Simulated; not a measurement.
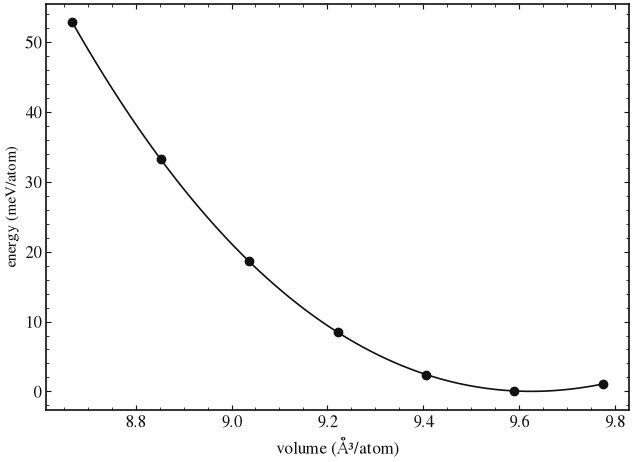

The picture above shows the energy against volume.

Method: all-electron LAPW DFT, no spin polarisation; energies at scaled volumes of the given cell, shape and fractions fixed, counted from the fit's minimum, third-order Birch-Murnaghan fit. Level: PBE.

Question: For which of these solids was it computed?
A. SnTe, Fm-3m (No. 225)
B. SnS, Fm-3m (No. 225)
C. MgO, Fm-3m (No. 225)

Answer: C, MgO: energy from 0.06 meV/atom to 52.82 meV/atom, V0 9.625 Å³/atom, B0 149 GPa. The others give: SnS, energy from 0.04 meV/atom to 32.15 meV/atom, V0 24.96 Å³/atom, B0 54 GPa; SnTe, energy from 0.30 meV/atom to 56.20 meV/atom, V0 32.88 Å³/atom, B0 40.1 GPa.

Cost: 3 timed runs behind this (PBE equation of state; inputs of 2 atoms) took 42 to 44 s of wall time each, on one thread of AMD EPYC 7R13 (Zen 3) or Arm Neoverse V2. The hosts were shared with other jobs. The program was a development build.
